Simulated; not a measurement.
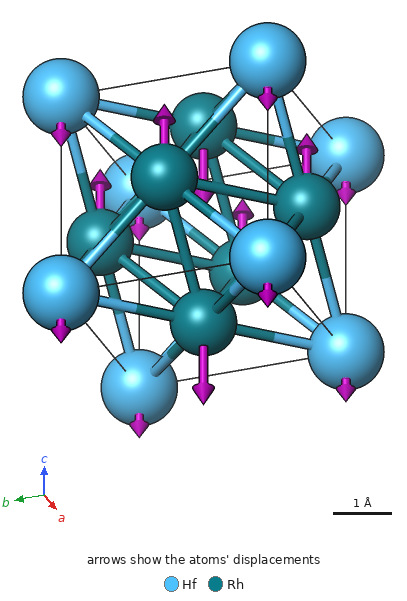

Phonons of crystalline HfRh3 at 0.98 times its rest volume, space group Pm-3m (No. 221), at the zone centre. The optical levels lie at 145 (×3), 191 (×3), 227 (×3) cm⁻¹. One mode is drawn. The purple arrows are the displacements of the atoms (eigenvector over the root of the mass), of arbitrary overall length and sign. A ball-and-stick model of the cell of the calculation, seen from a free direction.

Computed with an electronic-structure code, DFT LDA, scalar-relativistic, plane waves, PAW. (plane-wave cutoff 420 eV; k-point mesh 12 × 12 × 12; occupations fermi dirac; smearing width 0.15 eV; no spin polarisation)

The frequencies depend somewhat on the k-mesh and the smearing.

### Which of these frequencies is the drawn mode's?

The level at 227 cm⁻¹. This is the T₁u mode (triply degenerate; one member of the set is drawn), the highest optical level, infrared-active by symmetry. All motion is along c; the kinetic energy is shared as Rh 90 %, Hf 10 %. The crystal is a metal, so free carriers screen the infrared response.

The LDA phonon run behind this took 3.2 min of wall time on one thread of AMD EPYC 9R45 (Zen 5), with a peak memory of 2.3 GiB. Launch command: `dft run input.yaml --threads 1 --pin off --max-ram 3072MiB --backend cpu --events-out ev --progress --plain --runs-dir out`. The host was shared, so the time is rough. The program was a development build.
